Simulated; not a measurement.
Consider MgH2O2.

Input file:

```
crystal:
  lattice:
    - [2.7345318237, -1.5803274569, 0.1201587794]
    - [2.7345318237, 1.5803274569, 0.1201587794]
    - [-0.2060745915, 0.0, 4.6079986031]
  atoms:
    - { symbol: Mg, position: [0.938523, 0.061477, 0.0] }
    - { symbol: H, position: [0.2717362611, 0.3946902611, 0.5678619302] }
    - { symbol: H, position: [0.6053097389, 0.7282637389, 0.4321380698] }
    - { symbol: O, position: [0.271786627, 0.394740627, 0.776313551] }
    - { symbol: O, position: [0.605259373, 0.728213373, 0.223686449] }
kpoints:
  mp_grid: { grid: [6, 6, 4] }
  band_path:
    path:
      - [0.0, 0.0, 0.0]
      - [1.5755e-06, 0.5, -8.7288e-06]
      - [-0.3333317578, 0.3333333333, 0.0]
      - [0.0, 0.0, 0.4999999999]
      - [1.5755e-06, 0.5, 0.4999912711]
      - [-0.3333317578, 0.3333333333, 0.4999999999]
    npoints: 1
hamiltonian:
  xc: hse06
scf:
  occupations: { method: fixed }
  n_extra_bands: 5
output:
  forces: true
  stress: true
  eigenvalues: true
  write_density: true
  write_potential: true
  elf: true
  volumetric_format: npy
```

Launched as:

```sh
dft run input.yaml --threads 4 --pin off --max-ram 4608MiB --backend cpu --events-out ev --progress --plain --runs-dir out
```

Below, planes, directions and counts refer to the conventional cell (a = 3.16 Å, b = 3.16 Å, c = 4.61 Å, α = 90.00°, β = 90.04°, γ = 120.00°).

Space group P-3m1 (the run itself found C2/m); a cell that goes back to a database of computed crystals (as listed there, or changed since), not necessarily the ambient phase; started from the database structure prototype, which need not be the ambient phase; changed on purpose from its base cell (biaxial xy strain +0.9%).

The calculation used DFT, HSE06, plane waves, PAW.

> Predict the valence pseudo-density and electron localisation function between the atoms.

O–H (0.96 Å): ρ at the midpoint is about 3.8 e/Å³; the ELF climbs to about 1 towards the hydrogen, as it does in any bond to H: an ordinary covalent bond to hydrogen.
Mg–O (2.10 Å): the density is about 0.33 e/Å³ at the midpoint; the ELF peaks at about 0.90 in the valence shell of O, 0.6 Å from its nucleus, and is about 0.35 at the midpoint (an ionic contact with no shared pair).

> Does the calculation make it a metal, or give it a gap?

It is gapped, with a Kohn–Sham gap of 6.4 eV at the computed k-points, an upper bound to the gap of this method.

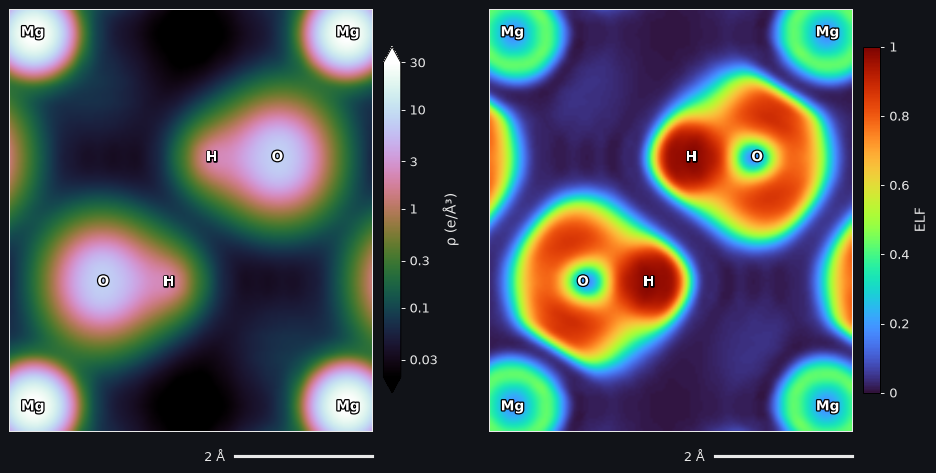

Computed valence pseudo-density and electron localisation function on the (110) plane of the conventional cell, in this order. 

The density is the valence pseudo-density of a PAW calculation; it isn't the true density close to the nuclei.

The HSE06 single point behind this (5 atoms in its input) needed 27 s of wall time on 4 threads of Arm Neoverse V1, with a peak memory of 1.1 GiB. The host was shared with other jobs. The program was a development build.
